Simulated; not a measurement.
Consider Sn4S4Cl (slab).

```cif
data_structure
_symmetry_space_group_name_H-M 'P 1'
_symmetry_Int_Tables_number 1
_cell_length_a 4.0584
_cell_length_b 5.7394
_cell_length_c 25.0876
_cell_angle_alpha 90.000
_cell_angle_beta 90.000
_cell_angle_gamma 90.000
_cell_volume 584.36
loop_
_atom_site_label
_atom_site_type_symbol
_atom_site_fract_x
_atom_site_fract_y
_atom_site_fract_z
_atom_site_occupancy
Sn1 Sn 0.50000 0.00000 0.33881 1
S1 S 0.50000 0.50000 0.33881 1
Sn2 Sn 0.00000 0.50000 0.41970 1
S2 S 0.00000 0.00000 0.41970 1
Sn3 Sn 0.50000 0.00000 0.51200 1
S3 S 0.50000 0.50000 0.51904 1
Sn4 Sn 0.00000 0.50000 0.58767 1
S4 S 0.00000 0.00000 0.58030 1
Cl1 Cl 0.50000 0.50000 0.64568 1
```

Not relaxed (largest force component 1.6 eV/Å); the program warned that a starting moment wasn't kept; spin-polarised, but the moments vanished.

All numbers below come from DFT PBEsol, scalar-relativistic, plane waves, PAW.

> What can the converged valence pseudo-density and electron localisation function tell about the bonding?

Sn–Cl (2.50 Å): ρ at the midpoint is about 0.45 e/Å³; the ELF peaks at about 0.85 in the valence shell of Cl, 0.7 Å from its nucleus, and is about 0.35 at the midpoint.
Sn–S (2.66 Å): ρ at the midpoint is about 0.37 e/Å³; the ELF peaks at about 0.85 in the valence shell of S, 0.8 Å from its nucleus, and is about 0.45 at the midpoint.
Sn–S (2.87 Å): ρ at the midpoint is about 0.27 e/Å³; the ELF peaks at about 0.85 in the valence shell of S, 0.8 Å from its nucleus, and drops to about 0.25 between the two atoms.

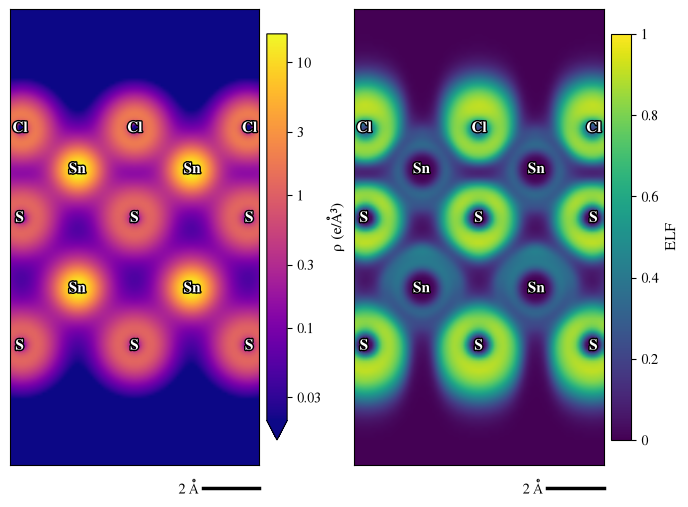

Computed valence pseudo-density and electron localisation function on the (010) plane of the calculation cell, a cut from vacuum to vacuum, in this order. 

In a PAW calculation such maps are meaningful between the atoms, not at the nuclei.

Cost: the PBEsol single point behind this (9 atoms in its input) took 58 s of wall time on 4 threads of Intel Xeon Platinum 8259CL (Skylake/Cascade Lake), with a peak memory of 1.5 GiB. Launch command: `dft run input.yaml --threads 4 --pin off --max-ram 10240MiB --backend cpu --events-out ev --progress --plain --runs-dir out`. The host was shared, and the program was a development build.
